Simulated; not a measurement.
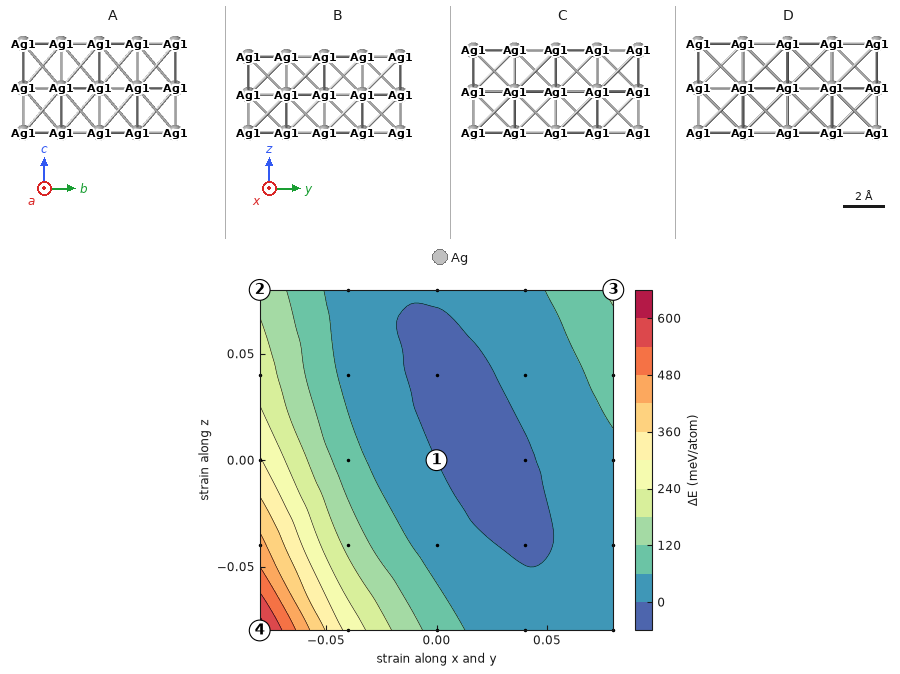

A crystal of Ag (Fm-3m): the cell is strained equally along x and y and separately along z, with the atoms kept at their fractional coordinates. x, y and z are the Cartesian axes of the input. The map is interpolated between the computed points (dots). The frames are shuffled; each belongs to one numbered point. A ball-and-stick model of the conventional cell (4 times the calculation's cell), repeated 2 × 2 × 1 with one cell outlined, seen along the a axis. Lengths and directions refer to the drawn axes.

All numbers below come from DFT PBE, scalar-relativistic, plane waves, PAW. Settings: plane-wave cutoff 420 eV; k-point mesh 20 × 20 × 20; occupations gaussian; smearing width 0.15 eV; no spin polarisation. Energies (free energies at the smearing named) are counted from the cell as listed in its source, which wasn't relaxed.

### Which frame belongs to which numbered point?

Point 1 is frame C, at (0.000, 0.000) and 0 meV/atom; 2 is frame A, at (−0.080, 0.080) and 163 meV/atom; 3 is frame D, at (0.080, 0.080) and 129 meV/atom; 4 is frame B, at (−0.080, −0.080) and 634 meV/atom. In pairs of (strain along x and y; strain along z): the lowest computed point lies at (0.000, 0.040) (−8 meV/atom), the highest at (−0.080, −0.080) (634 meV/atom). The valley is tilted: raising the in-plane strain is made harder by raising the strain along z (cross term 0.79 of the geometric mean of the two curvatures). Over the ranges scanned the energy rises more along the first axis, the in-plane strain. The pressure runs from −9.9 GPa at (0.080, 0.080) to 62.6 GPa at (−0.080, −0.080).

Time and hardware: 25 of the runs behind this (PBE single point) took 2.7 to 12 s of wall time each (median 8 s), on one thread of Arm Neoverse N1 or Intel Xeon Platinum 8259CL (Skylake/Cascade Lake). Launch command: `dft run input.yaml --threads 1 --pin off --max-ram 2560MiB --backend cpu --events-out ev --progress --plain --runs-dir out`. The hosts were shared with other jobs. The program was a development build.
